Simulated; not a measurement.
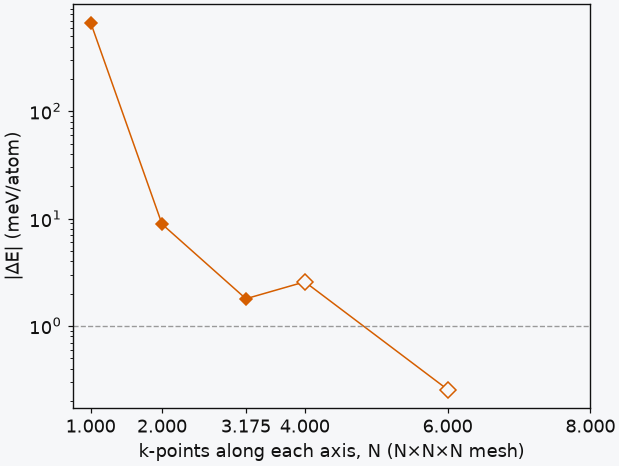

Convergence test: the k-point mesh is varied and all else is held.
System: Ta2Si (P1, 6 atoms in the cell).
Method: DFT PBEsol, scalar-relativistic, plane waves, PAW; cutoff 420 eV, Gaussian smearing of 0.1 eV.
ΔE is the free energy less its value at the densest setting, 8×8×8.
Dashed lines or grey bands mark the tolerance: 1 meV/atom.
On logarithmic panels, open markers lie below the reference value and filled ones above.
The atoms sit off their equilibrium sites.

### From which setting is the free energy converged to 1 meV/atom?

The free energy is within 1 meV/atom of the densest setting's value from 6×6×6 on. It is off by 670 meV/atom at 1×1×1, 1.8 meV/atom at 4×4×2 and 2.6 meV/atom at 4×4×4. The system is metallic at this level, and the Fermi surface makes the k-point sum converge slowly and unevenly.

Cost: 6 timed runs behind this (PBEsol single point; inputs of 6 atoms) needed 2.5 s to 2.1 min of wall time each (median 15 s), on one thread of Intel Xeon at 2.5 GHz (Skylake/Cascade Lake). The hosts were shared, so the times are rough. The program was a development build.
